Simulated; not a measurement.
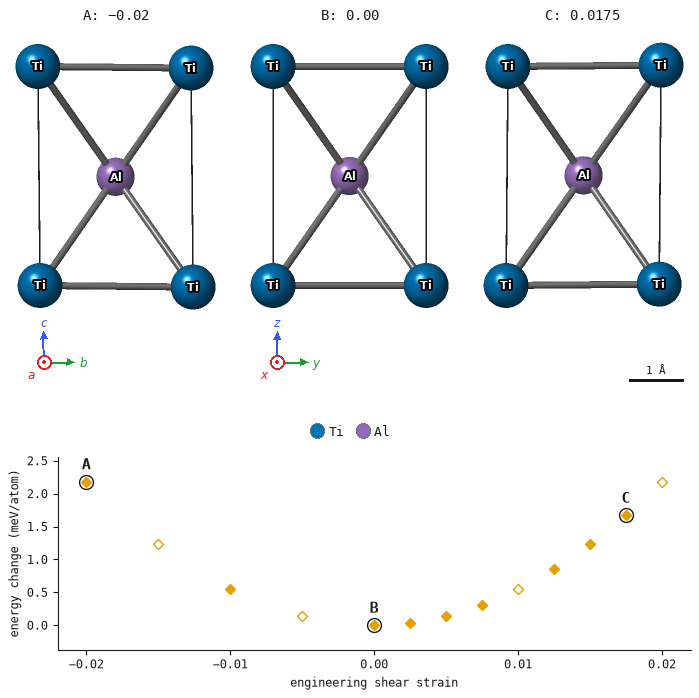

Energy scan for a crystal of TiAl (P4/mmm), in which the cell is strained in shear in the yz plane, with the atoms kept at their fractional coordinates. x, y and z are the Cartesian axes of the input. The lettered frames are marked on the plot. Hollow markers are points alike by symmetry, not computed again. Style: ball-and-stick. Shown: the cell of the calculation, along the a axis.

Level of theory: DFT PBEsol, scalar-relativistic, plane waves, PAW. (plane-wave cutoff 420 eV; k-point mesh 16 × 16 × 12; occupations gaussian; smearing width 0.15 eV; no spin polarisation). Energies (free energies at the smearing named) are counted from the cell as listed in its source, which wasn't relaxed.

### Read off the main features of the energy profile.

The lowest computed point lies at the strain 0.00 (0.00 meV/atom). The end points stand at 2.18 meV/atom (−0.02) and 2.18 meV/atom (0.02). The unrelaxed reference is under a pressure of −3.9 GPa. The distortion takes the space group from P4/mmm to P2/m. At the strain −0.02 the cell of the drawing goes α 90.0° → 91.1°.

The computed points:

| engineering shear strain | energy change (meV/atom) |
| --- | --- |
| −0.0200 | 2.18 |
| −0.0150 | 1.23 |
| −0.0100 | 0.55 |
| −0.0050 | 0.14 |
| 0.0000 | 0.00 |
| 0.0025 | 0.03 |
| 0.0050 | 0.14 |
| 0.0075 | 0.31 |
| 0.0100 | 0.55 |
| 0.0125 | 0.85 |
| 0.0150 | 1.23 |
| 0.0175 | 1.67 |
| 0.0200 | 2.18 |

Points that are alike by symmetry were computed once.

Time and hardware: 9 of the runs behind this (PBEsol single point; inputs of 2 atoms) needed 5.1 to 46 s of wall time each (median 39 s), on one thread of Intel Xeon Platinum 8488C (Sapphire Rapids) or Intel Xeon at 2.5 GHz (Skylake/Cascade Lake). Launch command: `dft run input.yaml --threads 1 --pin off --max-ram 2560MiB --backend cpu --events-out ev --progress --plain --runs-dir out`. The hosts were shared with other jobs. The program was a development build.
